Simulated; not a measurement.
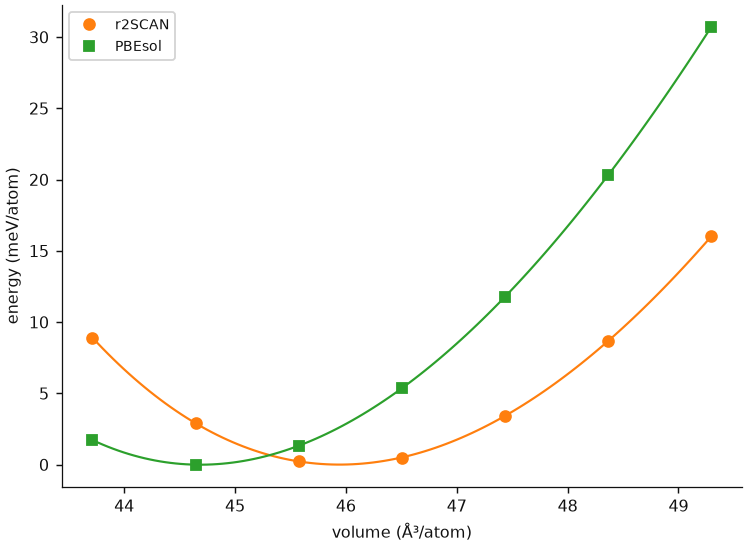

The plot gives the computed energy against volume, with one curve for each functional, for CuCl₂ (space group I4/mmm).

Method: all-electron LAPW DFT, no spin polarisation; energies at scaled volumes of the given cell, shape and fractions fixed, counted from the fit's minimum, third-order Birch-Murnaghan fit. All runs: no spin polarisation.

| setting | value |
| --- | --- |
| k mesh | 8×8×8 |
| occupations | Fermi–Dirac |
| smearing width | 0.05 eV |
| potentials | all electron LAPW, scalar relativistic |

**Order the curves by fitted equilibrium volume, smallest first.**

PBEsol 44.686, r2SCAN 45.942 Å³/atom.

**Order the curves by fitted bulk modulus, smallest first.**

r2SCAN 24.0, PBEsol 25.1 GPa.

Limits of the calculation: the atomic fractions, and in a volume scan the shape, are frozen while scaling, which makes layered, chain and framework solids too stiff.

Wall times with 3 atoms in the input: PBEsol equation of state, 4.8 min; r2SCAN equation of state, 6.1 min. They ran on 2 threads of AMD EPYC 7R43 (Zen 3). Each time covers all that its run computed. The hosts were shared, so the times are rough. The program was a development build.
